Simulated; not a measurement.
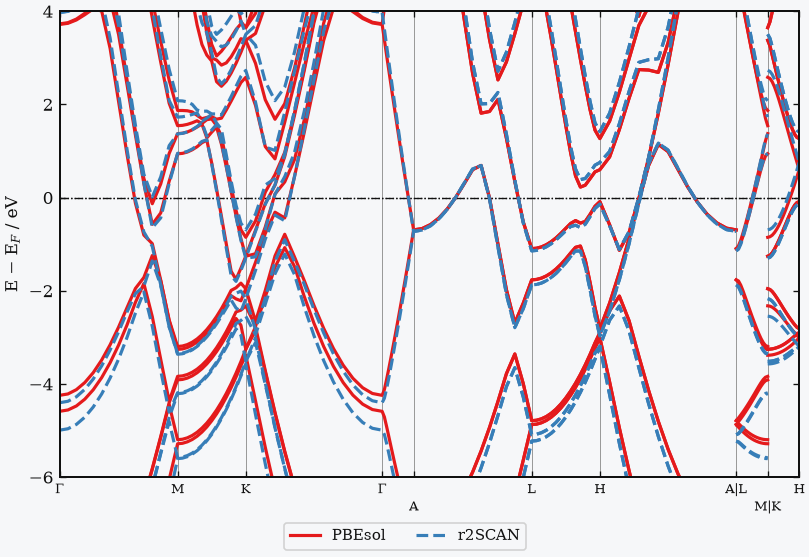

Band structures of Al, space group P6_3/mmc, 4 atoms in the cell (a = 2.827 Å, c = 9.186 Å (hexagonal axes)), by two methods on the same cell. Each is counted from its own Fermi level.

Q: What changes from one method to the other?

A: Both give a metal. Levels within 1 eV of the Fermi level in either run differ by 0.06 eV on average and by 0.18 eV at most (between K and Γ). Filled levels 1 to 5 eV under it lie 0.21 eV deeper on average in r2SCAN than in PBEsol.

Settings. PBEsol: built-in PAW, no spin polarisation, no spin-orbit coupling, 9×9×3 k mesh, 420 eV cutoff, Fermi-Dirac smearing of 0.05 eV. r2SCAN: built-in PAW, no spin polarisation, no spin-orbit coupling, 6×6×2 k mesh, 500 eV cutoff, Fermi-Dirac smearing of 0.05 eV.

Bands are joined in order of energy. The PAW data sets were made with another functional. PBEsol: the k mesh is thin for a metal, so its Fermi level is uncertain. r2SCAN: the k mesh is coarse, so the values aren't converged. This isn't the form of Al at room conditions, which is fcc.

Wall times with 4 atoms in the input: PBEsol band structure, 1.2 s on 2 threads of Intel Xeon Platinum 8488C (Sapphire Rapids); r2SCAN band structure, 3.9 s on 2 threads of Arm Neoverse V1. This isn't a like-for-like benchmark. The hosts were shared with other jobs. The program was a development build.
